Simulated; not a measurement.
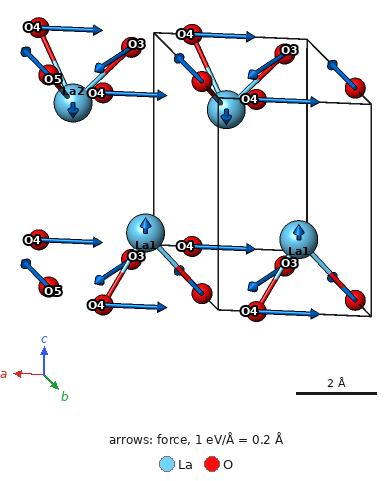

Starting geometry of solid La$_{2}$O$_{3}$ (set up in P321) with the computed forces as blue arrows. Style: ball-and-stick. Shown: the cell of the calculation, repeated 2 × 1 × 1 with one cell outlined, from a free direction.

Level of theory: DFT, PAW plane waves, PBE.

The input:
```yaml
crystal:
  lattice:
    - [3.89115226, 0.0, 0.0]
    - [-1.94557613, 3.36983687, 0.0]
    - [0.0, 0.0, 6.05950428]
  atoms:
    - { symbol: La, position: [0.3333, 0.6667, 0.25] }
    - { symbol: La, position: [0.6667, 0.3333, 0.75] }
    - { symbol: O, position: [0.25, 0.25, 0.0] }
    - { symbol: O, position: [0.75, 0.0, 0.0] }
    - { symbol: O, position: [0.0, 0.75, 0.0] }
  symmetry: { tolerance: 0.0003 }
kpoints:
  mp_grid: { grid: [5, 5, 3], shift: [0, 0, 0] }
magnetization:
  spin_polarized: false
scf:
  occupations: { method: fermi_dirac }
hamiltonian:
  pseudopotentials: { kind: paw }
  xc: pbe
basis:
  ecutwfc: 420
output:
  forces: true
  stress: true
  eigenvalues: true
relax:
  max_steps: 40
  cell: {}
```

Run as
```bash
dft run input.yaml --threads 1 --pin off --max-ram 2560MiB --backend cpu --events-out ev --progress --plain --runs-dir out
```

> What follows when this structure is relaxed?

It isn't relaxed: the largest force vector, on O atoms, is 8.18 eV/Å. The atoms end up moving mostly along the starting forces (cosine between the two patterns 0.98). The largest moves relative to the cell, 1.59 Å, are those of O3, O4 and O5. O3 goes along [1 1 0]. Largest moves by element: O 1.59 Å, La 0.82 Å. Cell: a = b 3.891 → 6.374 Å (+63.8 %), c 6.060 → 3.284 Å (−45.8 %). Volume +45.4 %. Near-neighbour distances that change, for instance: O3–O4 1.685 → 5.520 Å, La1–La1 6.060 → 3.284 Å, La1–O3 4.781 → 2.466 Å, La1–O3 (another image) 2.122 → 2.466 Å. New near contacts form: La1–O3 (4.78 → 2.47 Å), La1–O4 (4.78 → 2.47 Å), La1–O5 (4.78 → 2.47 Å), La2–O3 (4.78 → 2.47 Å). Bond angles that change, for instance: La1–O3–La2 125.4° → 180.0°, O3–La1–O4 74.7° → 80.5°. The space group (tolerance 0.01 Å) goes from P321 (No. 150) to P6/mmm (No. 191). After 32 accepted moves (39 points after the start) the energy has fallen by 2893 meV per atom. Largest force component: 8.2 eV/Å at the start, 0.00021 eV/Å at the end. Pressure: 47.85 GPa at the start and 0.02 GPa at the end. The line search rejected the trial steps at points 10, 17, 35 of the run, counted from 0. The SCF was repeated 4 times at an unchanged geometry on a basis and grid sized afresh for the cell, which shifted the energy by 362 meV per atom at most. Cost: 2.4 min on 1 thread of Arm Neoverse V2, on a shared host, peak memory 0.35 GiB.
